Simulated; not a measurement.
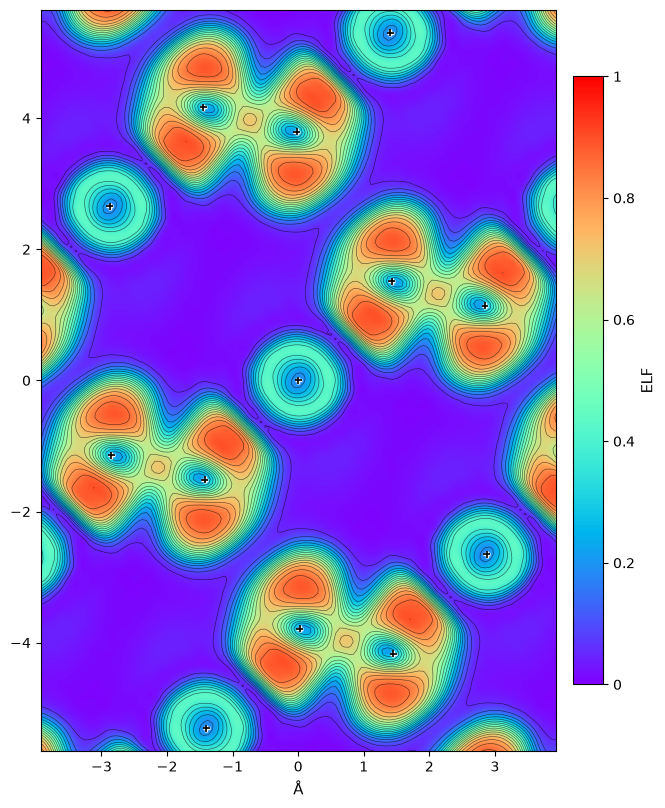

The electron localisation function on a plane through atoms (crosses mark nuclei in the plane).

All numbers below come from DFT PBEsol, scalar-relativistic, plane waves, PAW.

Candidates:
A. MgO2, a = 3.17 Å, b = 3.17 Å, c = 7.15 Å, α = 77.21°, β = 77.21°, γ = 60.00°. Space group R-3m; a cell that goes back to a database of computed crystals (as listed there, or changed since), not necessarily the ambient phase.
B. W, a = 3.15 Å, b = 3.15 Å, c = 3.15 Å, α = 90.00°, β = 90.00°, γ = 90.00°. Space group Im-3m.

> Which system is this?

Candidate A: MgO2 on the (11̄0) plane of the calculation cell, which holds Mg and O. O–O (1.47 Å): the ELF peaks at about 0.70 between the atoms. Mg–O (2.08 Å): the ELF peaks at about 0.90 in the valence shell of O, 0.6 Å from its nucleus, and is about 0.35 at the midpoint (a closed-shell, largely ionic contact).

Time and hardware: of two timed runs behind this (PBEsol single point), the shorter took 4.6 s of wall time and the longer 14 s, on one thread of Intel Xeon 6975P-C (Granite Rapids). The hosts were shared, so the times are rough. The program was a development build.
